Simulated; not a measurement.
# A series of single points on C

System: C (P2₁/m, 4 atoms in the cell).
Method: DFT PBEsol+D3(BJ), scalar-relativistic, plane waves, PAW, PAW set soft_1, no spin polarisation.

The 5 runs differ only in the geometry, by a strain of the cell at fixed fractional positions. Against run 3, the strain is εzz = η. The structure derives from an entry of the Crystallography Open Database.

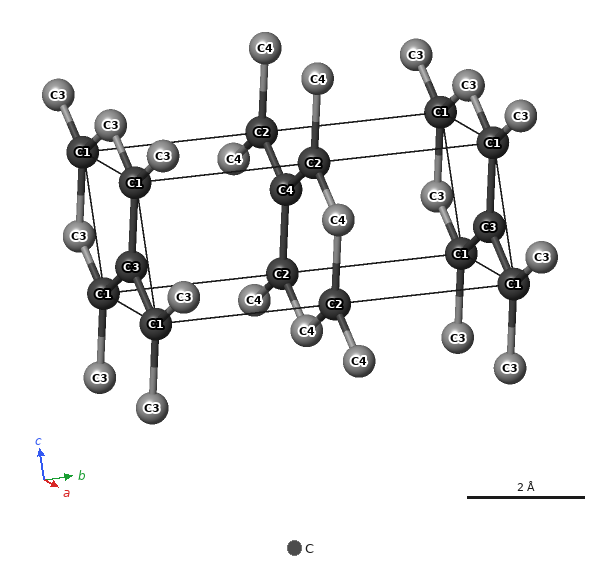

Figure 1. The structure of run 3 (ball-and-stick view of the cell of the calculation, set on other vectors, seen slightly off an axis; neighbours outside the cell are drawn fainter; atoms are numbered from 1 in the order of the input). An atom can appear more than once, as a periodic image.

**Input of run 3**
```yaml
crystal:
  lattice:
    - [2.45800813, -0.245800813, 0.0]
    - [-1.4418738133, 2.2515978898, 0.0]
    - [0.0, 0.0, 6.7333720564]
  atoms:
    - { symbol: C, position: [0.0, 0.0, 0.0025] }
    - { symbol: C, position: [0.0, 0.0, 0.5025] }
    - { symbol: C, position: [0.3333333333, 0.6666666667, 0.0025] }
    - { symbol: C, position: [0.6666666667, 0.3333333333, 0.5025] }
basis:
  ecutwfc: 520.0
kpoints:
  mp_grid: { grid: [18, 18, 6] }
hamiltonian:
  xc: pbesol
  pseudopotentials: { kind: paw, paw: { folder: soft_1 } }
  dispersion: d3bj
scf:
  occupations: { method: gaussian, width: 0.15 }
output:
  forces: true
  stress: true
  eigenvalues: true
```

Command:
```bash
dft run input.yaml --threads 2 --pin off --max-ram 4096MiB --backend cpu --events-out ev --progress --plain --runs-dir out
```

Run 4 differs from it as follows:
```diff
-    - [0.0, 0.0, 6.7333720564]
+    - [0.0, 0.0, 6.887345384]
```

**Results, with one run withheld**

| run | strain parameter η (%) | free energy per atom, from the lowest run given (meV) | pressure (GPa) | gap on the mesh (eV) |
| --- | --- | --- | --- | --- |
| 1 | −6.8406 | 2.63 | 17.84 | 0.07 |
| 2 | −2.2769 | 0.00 | 16.32 | 0.21 |
| 3 | 0.0000 | 0.39 | 15.73 | 0.28 |
| 4 | 2.2867 | ? | ? | ? |
| 5 | 4.5637 | 3.12 | 14.74 | 0.41 |

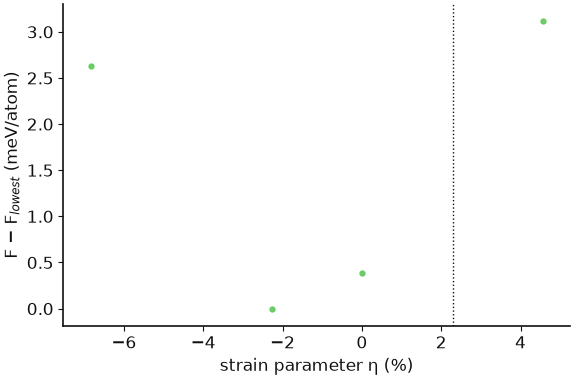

Figure 2. Free energy per atom of the runs given; the dotted line marks run 4.

Fit the runs given and predict run 4.

A quadratic polynomial in the coordinate, fitted to the 4 runs given, misses them by at most 0.14 meV per atom. With x = η + 1.1384, it reads F = 0.083739 + 0.047894 x + 0.085847 x² (meV per atom). At run 4 it gives 1.25 meV per atom, and the run itself gives 1.50. The fit has its minimum at η = −1.4173 %. The gap on the mesh goes, without turning, from 0.07 eV in run 1 to 0.41 eV in run 5; run 4 has 0.34 eV. These are gaps of this functional on this mesh, which can miss the band edges; they aren't the measured gap.

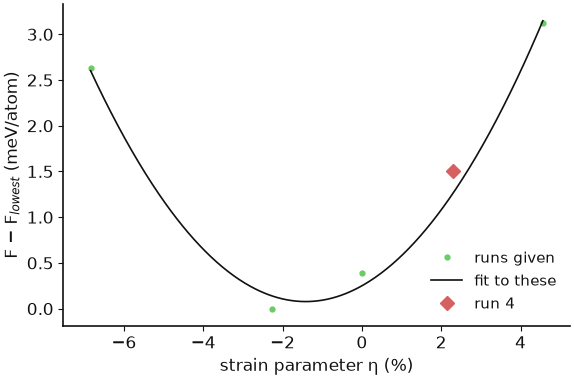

Figure 3. The fit and the withheld run.

**Output, shortened to warnings, some set-up lines, iterations and results (run 4)**
```
Warning: [file] the record states the generating functional pbe (its physics header spells it `PBE`), which answers neither for hamiltonian.xc's functional nor for the pbesol family's — results may be inconsistent (PPs are generated against a specific XC)
Basis set: ecut = 520 eV, 959 PW (Γ), exchange–correlation on 40×40×108 points (8 copies of the dense FFT grid, shifted against one another)
Symmetry: 4 space group operations
k-points: 656 of 1944
Initial density: superposition of atomic densities (chi_scale 0.1, normalization cell)
[...]
SCF iter   1: F=—  HF=-987.816997 eV  |F-HF|=—  |Δ(HF+E_count)|=         —  Δρ=1.41e-1  dr2=6.11e0  ethr=3.10e-3  ⟨swp⟩=5.4  Hψ=45242  notcnv=0
SCF iter   2: F=—  HF=-985.382910 eV  |F-HF|=—  |Δ(HF+E_count)|=    2.43e0  Δρ=5.18e-2  dr2=6.91e-1  ethr=3.10e-3  ⟨swp⟩=2.9  Hψ=22419  notcnv=0
SCF iter   3: F=—  HF=-985.121608 eV  |F-HF|=—  |Δ(HF+E_count)|=   2.61e-1  Δρ=6.53e-3  dr2=4.55e-3  ethr=3.10e-3  ⟨swp⟩=2.4  Hψ=18457  notcnv=0
SCF iter   4: F=—  HF=-985.123054 eV  |F-HF|=—  |Δ(HF+E_count)|=   1.45e-3  Δρ=3.59e-4  dr2=3.92e-5  ethr=2.85e-5  ⟨swp⟩=2.4  Hψ=14283  notcnv=0
SCF iter   5: F=—  HF=-985.123071 eV  |F-HF|=—  |Δ(HF+E_count)|=   1.72e-5  Δρ=8.95e-5  dr2=1.31e-6  ethr=2.45e-7  ⟨swp⟩=2.2  Hψ=13251  notcnv=0
SCF iter   6: F=-985.123073 eV  HF=-985.123073 eV  |F-HF|=4.91e-8  |Δ(HF+E_count)|=   1.20e-6  Δρ=1.68e-5  dr2=8.40e-8  ethr=6.25e-10  ⟨swp⟩=7.7  Hψ=49245  notcnv=0
SCF 1 converged in 6 iterations: F = -985.123073 eV  dr2 = 8.40e-8
SCF converged after 6 iterations
Free energy (F): -985.123073 eV
Harris-Foulkes:  -985.123073 eV  (|F-HF|=4.91e-8)
Internal energy: -985.122928 eV  (E = F + TS)
E sigma→0 (E₀):  -985.123000 eV
Entropy (-TS):   -0.000145 eV (-0.036 meV/atom)
Fermi energy:    7.097218 eV
--- Per-component energies (eV) ---
  E_band       = -36.683768
  E_kinetic    = 358.116979
  E_local      = -625.304869  (includes V_loc(G=0)·N_el)
  E_nonlocal   = 95.595248
  E_hartree    = 199.236171
  E_xc         = -186.840189
  E_vxc        = -231.003633  (∫ρ·V_xc dr)
  E_paw        = -385.471074  (= ΣΔE_a)
  E_vpaw       = -32.559984  (= ΣTr[D̂ρ^β])
  E_aug_tail   = 0.000004  (compensation charges beyond the density's cutoff)
  E_ewald      = -440.138278
  E_disp       = -0.401320  (pairwise vdW)
  E_core_change = 0.084402  (= ΣΔE_core)
  E_smearing   = -0.000145  (= −TS)
  E_closure    = -0.000000  (closes the sum)
  Σ components = -985.123073   (vs F -985.123073, Δ=0.00e0)
--- Forces (eV/Å), atoms counted from 1 ---
  atom   1  C      2.84475529     1.22548704     0.00000000
  atom   2  C     -2.84475529    -1.22548704     0.00000000
  atom   3  C     -2.85972595    -1.22930335     0.00000000
  atom   4  C      2.85972595     1.22930335     0.00000000
  max |Σ_I F_I| component: 4.44e-16 eV/Å
--- Stress (GPa, compression-positive) ---
       24.270048      92.237431       0.000000
       92.237440      22.463493       0.000000
        0.000000       0.000000      -1.129924
  P = ⅓ Tr σ = 15.2012 GPa (152.012 kbar)
```

The program warns: the PAW datasets were made with another functional.

Run times: 5 timed runs behind this (PBEsol+D3(BJ) single point; inputs of 4 atoms) took 5.1 to 6.6 s of wall time each (median 5.3 s), on 2 threads of Intel Xeon 6975P-C (Granite Rapids). The hosts were shared, and the program was a development build.
